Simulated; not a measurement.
# Mo6Se13 (charge −2): single-point calculation (part 2 of 2)

Continued. System: Mo6Se13 (defect cell, 38 atoms in the cell, total charge −2). Method: DFT, PBE, dispersion d3bjatm, plane waves, PAW, spin-polarised; cutoff 420 eV, 2×2×2 k-mesh, Gaussian smearing of 0.01 eV, collinear spins. The structure derives from a Materials Project entry.

### Output, continued
```
--- Forces (eV/Å), atoms counted from 1 ---
  atom   1  Mo     0.02494171    -0.00915137     0.00224511
  atom   2  Mo    -0.00454553     0.02617584     0.00224511
  atom   3  Mo     0.00560793     0.02528837    -0.00238057
  atom   4  Mo    -0.00107769     0.00063601     0.00076366
  atom   5  Mo    -0.02039618    -0.01702447     0.00224511
  atom   6  Mo     0.00108965     0.00061530     0.00076366
  atom   7  Mo    -0.00001196    -0.00125132     0.00076366
  atom   8  Mo     0.00154888     0.00950142    -0.00083537
  atom   9  Mo    -0.00900291    -0.00340934    -0.00083537
  atom  10  Mo     0.01909641    -0.01750080    -0.00238057
  atom  11  Mo    -0.02470434    -0.00778757    -0.00238057
  atom  12  Mo     0.00745403    -0.00609208    -0.00083537
  atom  13  Se    -0.00000000     0.00000000    -0.03881105
  atom  14  Se    -0.00487411    -0.00549252    -0.03898566
  atom  15  Se     0.00719371    -0.00147485    -0.03898566
  atom  16  Se     0.00208314     0.00412047    -0.03726727
  atom  17  Se    -0.00177400    -0.00449530    -0.03467707
  atom  18  Se    -0.00231960     0.00696736    -0.03898566
  atom  19  Se    -0.00300605     0.00378398    -0.03467707
  atom  20  Se     0.00478004     0.00071132    -0.03467707
  atom  21  Se     0.00178499     0.00186622    -0.04212764
  atom  22  Se    -0.00250869     0.00061274    -0.04212764
  atom  23  Se     0.00252686    -0.00386428    -0.03726727
  atom  24  Se    -0.00461000    -0.00025618    -0.03726727
  atom  25  Se     0.00072370    -0.00247896    -0.04212764
  atom  26  Se     0.00000000    -0.00000000     0.03195067
  atom  27  Se    -0.00647374    -0.00529078     0.03741964
  atom  28  Se     0.00781882    -0.00296104     0.03741964
  atom  29  Se     0.00077695     0.00220836     0.03656337
  atom  30  Se    -0.00330474    -0.00149181     0.03636697
  atom  31  Se    -0.00134508     0.00825182     0.03741964
  atom  32  Se     0.00036043     0.00360789     0.03636697
  atom  33  Se     0.00294431    -0.00211609     0.03636697
  atom  34  Se     0.00052811     0.00117864     0.04519887
  atom  35  Se    -0.00128479    -0.00013196     0.04519887
  atom  36  Se     0.00152402    -0.00177704     0.03656337
  atom  37  Se    -0.00230097    -0.00043132     0.03656337
  atom  38  Se     0.00075667    -0.00104668     0.04519887
  max |Σ_I F_I| component: 8.27e-6 eV/Å
--- Band table (eV) ---
  k-point 0 ↑: bands = ["-51.9602", "-51.9570", "-51.9570", "-51.9502", "-51.9502", "-51.9482", "-51.9162", "-51.9086", "-51.9086", "-51.9029", ... 143 levels left out ..., "-26.0784", "-26.0732", "-26.0732", "-26.0659", "-26.0652", "-26.0469", "-26.0408", "-26.0408", "-26.0358", "-26.0310", "-26.0310", "-26.0212", "-26.0038", "-26.0038", "-25.9990", "-25.9990", "-25.9770", "-25.9755", "-25.9755", "-25.9504", "-25.9496", "-25.9496", "-25.9279", "-25.9075", "-25.9075", "-5.2197", "-4.4345", "-4.4179", "-4.4063",
      "-4.2828", "-4.2712", "-4.2570", "-3.9750", "-3.8556", "-3.8321", "-3.8221", "-3.7065", "-3.6984", "-3.5427", "-3.5273", "-3.5229", "-3.5159", "-3.3683", "-3.3633", "-3.3509", "-3.3229", "-3.1116", "-3.0646", "-3.0608", "-2.7302", "-2.7278", "3.5486", "3.6010", "3.6092", "3.6133", "3.7610", "3.7698", "3.9892", "4.1116", "4.1200", "4.1295", "4.2166", "4.2538", "4.2639", "4.2823", "4.4145", "4.4343", "4.4822", "4.5051",
      "4.6025", "5.1037", "5.1094", "5.1319", "5.1435", "5.1590", "5.1678", "5.3228", "5.3228", "5.3573", "5.4183", "5.4336", "5.4382", "5.5536", "5.5735", "5.5847", "5.6529", "5.6735", "5.8243", "5.9508", "5.9551", "5.9560", "6.1112", "6.1319", "6.1352", "6.3855", "6.4434", "6.4465", "6.4746", "6.7724", "6.8075", "6.8175", "6.8355", "6.8683", "6.8711", "6.8991", "6.9079", "6.9366", "6.9418", "6.9993",
      "7.0049", "7.0050", "7.0690", "7.1635", "7.4366", "7.5082", "7.5299", "7.5382", "7.5420", "7.5477", "7.6224", "7.6333", "7.6457", "7.7144", "7.7191", "7.8270", "7.8288", "8.0623", "8.0801", "8.1089", "8.1706", "8.2906", "8.2990", "8.4126", "8.6124", "8.6209", "8.6465", "8.6477", "9.2174", "9.2656", "9.3321", "9.3456", "9.4026", "10.4023", "10.4860", "10.5006", "10.5913", "10.7457", "10.7612", "10.7861",
      "10.7875", "10.7886", "10.8494", "10.9227", "11.0076", "11.0466", "11.0548", "11.1315", "11.2461", "11.2466", "11.2700", "11.3116", "11.3145", "11.3366", "11.3671", "11.3828", "11.4295", "11.6255", "11.6267", "11.6520", "11.8308", "11.8528", "11.9436", "11.9495", "11.9503", "11.9714", "11.9835", "12.0153", "12.3101", "12.3352", "12.6402", "12.6610", "12.6749", "12.6765", "12.7669", "12.7727", "12.7870", "12.8616", "12.8669", "12.9173",
      "14.3892", "14.4818", "14.5485", "14.6108", "14.9655", "15.0468", "15.1044", "15.4842", "15.5364", "15.5768", "15.9642"]
  k-point 1 ↑: bands = ["-51.9592", "-51.9581", "-51.9572", "-51.9504", "-51.9499", "-51.9482", "-51.9161", "-51.9089", "-51.9087", "-51.9024", ... 143 levels left out ..., "-26.0758", "-26.0737", "-26.0704", "-26.0678", "-26.0655", "-26.0636", "-26.0461", "-26.0356", "-26.0318", "-26.0314", "-26.0198", "-26.0111", "-26.0088", "-26.0045", "-26.0038", "-25.9992", "-25.9789", "-25.9713", "-25.9553", "-25.9516", "-25.9492", "-25.9405", "-25.9342", "-25.9184", "-25.9106", "-5.0416", "-4.9168", "-4.5494", "-4.4250",
      "-4.1717", "-4.0837", "-3.9462", "-3.8777", "-3.8691", "-3.8295", "-3.8003", "-3.7875", "-3.6442", "-3.5730", "-3.5350", "-3.5074", "-3.5018", "-3.4962", "-3.3997", "-3.3532", "-3.3392", "-3.1146", "-3.1071", "-3.0591", "-2.7475", "-2.7300", "3.3606", "3.6823", "3.7157", "3.7836", "3.8799", "3.9326", "3.9825", "4.0582", "4.1114", "4.1357", "4.1854", "4.2573", "4.2761", "4.3435", "4.3919", "4.4282", "4.5133", "4.5513",
      "4.6737", "4.8218", "4.9028", "5.0525", "5.0775", "5.1147", "5.1594", "5.1833", "5.2111", "5.2865", "5.3642", "5.4288", "5.6135", "5.6890", "5.7246", "5.7366", "5.7886", "5.8136", "5.8699", "5.8878", "5.9126", "5.9638", "5.9908", "6.0819", "6.1799", "6.2277", "6.2373", "6.3072", "6.3652", "6.4194", "6.5521", "6.6081", "6.7733", "6.7912", "6.8394", "6.8901", "6.9101", "6.9753", "7.0713", "7.1355",
      "7.1751", "7.2055", "7.2333", "7.2889", "7.3304", "7.3502", "7.3639", "7.4517", "7.5530", "7.6043", "7.6097", "7.7965", "7.8483", "7.8818", "7.9165", "8.0054", "8.1344", "8.1991", "8.2109", "8.2489", "8.2708", "8.2970", "8.3549", "8.4006", "8.4398", "8.5239", "8.5818", "8.5939", "9.1192", "9.2346", "9.2804", "9.3575", "9.4715", "10.3440", "10.5325", "10.6037", "10.6505", "10.6887", "10.7462", "10.7727",
      "10.8092", "10.8503", "10.8895", "10.9435", "11.0037", "11.0241", "11.0633", "11.0770", "11.1141", "11.1432", "11.1750", "11.1983", "11.2721", "11.2768", "11.3352", "11.4171", "11.4517", "11.5145", "11.5554", "11.5763", "11.6273", "11.6590", "11.7491", "11.8557", "11.9505", "12.0159", "12.1171", "12.1538", "12.2593", "12.3705", "12.4916", "12.6190", "12.6927", "12.7435", "12.7763", "12.8496", "12.9289", "12.9825", "13.0621", "13.1488",
      "14.2621", "14.8455", "14.9398", "15.1504", "15.2412", "15.3333", "15.4053", "15.5911", "15.7537", "15.7934", "15.8035"]
  k-point 0 ↓: bands = ["-51.9100", "-51.9015", "-51.9015", "-51.8935", "-51.8860", "-51.8860", "-51.7490", "-51.7474", "-51.7474", "-51.7417", ... 143 levels left out ..., "-25.9988", "-25.9965", "-25.9965", "-25.9914", "-25.9668", "-25.9428", "-25.9428", "-25.8983", "-25.8928", "-25.8928", "-25.8682", "-25.8647", "-25.8647", "-25.8533", "-25.8533", "-25.8508", "-25.8508", "-25.8456", "-25.8244", "-25.7988", "-25.7588", "-25.7588", "-25.7479", "-25.7479", "-25.7462", "-5.1960", "-4.4254", "-4.4074", "-4.3956",
      "-4.2470", "-4.2411", "-4.2356", "-3.9001", "-3.8477", "-3.8245", "-3.8133", "-3.6894", "-3.6810", "-3.5173", "-3.5128", "-3.5048", "-3.4995", "-3.3602", "-3.3552", "-3.3415", "-3.2101", "-2.9613", "-2.9022", "-2.8988", "-2.5480", "-2.5463", "3.5984", "3.6203", "3.6327", "3.6462", "3.8197", "3.8277", "4.0617", "4.1333", "4.1389", "4.1515", "4.2674", "4.3160", "4.3258", "4.3436", "4.4600", "4.4805", "4.5378", "4.5686",
      "4.6555", "5.1423", "5.1427", "5.1657", "5.2080", "5.2196", "5.2326", "5.3930", "5.3963", "5.3994", "5.4515", "5.4726", "5.5330", "5.6015", "5.6096", "5.6229", "5.7687", "5.7877", "5.9870", "5.9882", "5.9926", "6.0347", "6.1518", "6.1726", "6.2250", "6.4361", "6.4960", "6.4987", "6.5414", "6.8163", "6.8568", "6.8704", "6.8773", "6.9399", "6.9465", "6.9533", "6.9868", "7.0167", "7.0179", "7.0330",
      "7.0383", "7.0459", "7.1003", "7.2150", "7.5311", "7.5755", "7.6022", "7.6084", "7.6592", "7.6712", "7.6815", "7.6838", "7.6838", "7.8218", "7.8258", "7.8747", "7.8825", "8.1278", "8.2169", "8.2436", "8.3696", "8.3761", "8.3872", "8.5132", "8.6911", "8.7411", "8.7493", "8.7805", "9.5335", "9.5962", "9.7049", "9.7182", "9.8377", "10.5554", "10.5711", "10.6070", "10.7941", "10.8370", "10.8388", "10.9008",
      "10.9104", "10.9124", "10.9644", "11.0057", "11.0551", "11.2368", "11.2516", "11.2852", "11.3157", "11.3409", "11.3487", "11.3914", "11.4012", "11.4435", "11.4671", "11.4711", "11.4917", "11.6820", "11.6836", "11.7048", "11.8944", "11.9181", "11.9773", "12.0140", "12.0302", "12.0555", "12.0716", "12.0737", "12.3441", "12.3744", "12.6836", "12.7334", "12.7359", "12.7578", "12.8373", "12.8397", "12.8421", "12.9196", "12.9631", "12.9880",
      "14.4489", "14.5221", "14.6169", "14.6756", "15.0221", "15.1306", "15.1954", "15.5303", "15.5840", "15.6437", "16.0088"]
  k-point 1 ↓: bands = ["-51.9099", "-51.9019", "-51.9015", "-51.8931", "-51.8861", "-51.8860", "-51.7493", "-51.7473", "-51.7470", "-51.7419", ... 143 levels left out ..., "-25.9994", "-25.9988", "-25.9971", "-25.9894", "-25.9523", "-25.9440", "-25.9399", "-25.9022", "-25.8953", "-25.8898", "-25.8697", "-25.8642", "-25.8629", "-25.8548", "-25.8517", "-25.8509", "-25.8483", "-25.8456", "-25.8222", "-25.7843", "-25.7781", "-25.7625", "-25.7526", "-25.7430", "-25.7404", "-5.0252", "-4.8919", "-4.5276", "-4.3824",
      "-4.1603", "-4.0694", "-3.9368", "-3.8653", "-3.8536", "-3.8089", "-3.7724", "-3.7639", "-3.6175", "-3.5653", "-3.5249", "-3.4936", "-3.4878", "-3.4825", "-3.3851", "-3.3290", "-3.2175", "-2.9571", "-2.9481", "-2.9029", "-2.5630", "-2.5487", "3.3991", "3.7151", "3.7589", "3.8183", "3.9290", "3.9755", "4.0308", "4.0820", "4.1426", "4.1862", "4.2515", "4.3149", "4.3197", "4.3907", "4.4520", "4.4854", "4.5767", "4.5853",
      "4.7006", "4.8781", "4.9569", "5.1029", "5.1272", "5.1656", "5.2112", "5.2209", "5.2632", "5.3418", "5.4490", "5.4850", "5.7052", "5.7333", "5.7717", "5.8102", "5.8572", "5.8869", "5.9422", "5.9740", "6.0022", "6.0156", "6.0372", "6.1553", "6.2291", "6.2758", "6.3499", "6.3878", "6.4200", "6.5038", "6.6040", "6.6556", "6.8343", "6.8615", "6.9073", "6.9279", "6.9389", "7.0328", "7.1059", "7.1824",
      "7.2174", "7.2544", "7.3334", "7.3571", "7.3996", "7.4184", "7.4795", "7.5450", "7.6094", "7.6526", "7.7175", "7.8467", "7.9238", "7.9359", "8.0112", "8.0800", "8.2030", "8.2772", "8.3183", "8.3458", "8.3737", "8.4066", "8.4638", "8.5181", "8.5940", "8.6308", "8.6791", "8.6881", "9.4454", "9.5679", "9.6929", "9.7418", "9.9040", "10.5723", "10.6491", "10.6873", "10.7577", "10.7946", "10.8646", "10.8850",
      "10.8990", "10.9226", "10.9737", "11.0319", "11.0807", "11.1107", "11.1807", "11.2093", "11.2277", "11.2509", "11.2699", "11.3083", "11.3607", "11.3875", "11.4621", "11.4869", "11.5188", "11.5826", "11.6230", "11.6917", "11.7007", "11.7630", "11.8687", "11.9143", "11.9886", "12.0626", "12.1857", "12.2025", "12.3125", "12.4384", "12.5231", "12.6782", "12.7438", "12.7953", "12.8136", "12.9301", "13.0128", "13.0746", "13.1290", "13.2154",
      "14.3252", "14.9028", "15.0028", "15.2029", "15.2977", "15.4002", "15.4733", "15.6699", "15.7949", "15.8392", "15.8606"]
```

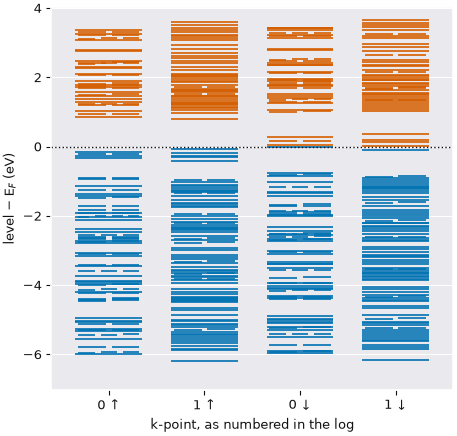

Kohn–Sham levels near the Fermi level (dotted) at the few k-points that the log prints; levels within 0.02 eV of each other stand side by side. Among these points the highest filled and lowest empty levels are 0.03 eV apart, which is the gap on the mesh.

### Results in brief

- outcome: converged
- electrons treated: 586
- free energy: −201684.2846 eV
- Fermi energy: 9.549 eV
- gap on the k-point mesh: 0.03 eV
- net moment of the cell: 4.00 μB
- integrated absolute moment: 4.16 μB
- largest force (length of the vector): 0.045 eV/Å
- wall time: 83 s (CPU time 5.3 min)
- peak memory: 5.5 GiB

### Remarks

Settings noted for this run: hamiltonian.dispersion set to d3bjatm. The cell is charged and computed with a neutralising background, so its energy and pressure depend on the cell and aren't those of a real crystal.

Hardware: 4 threads of Intel Xeon 6975P-C (Granite Rapids). The host was shared with other jobs. The program was a development build.
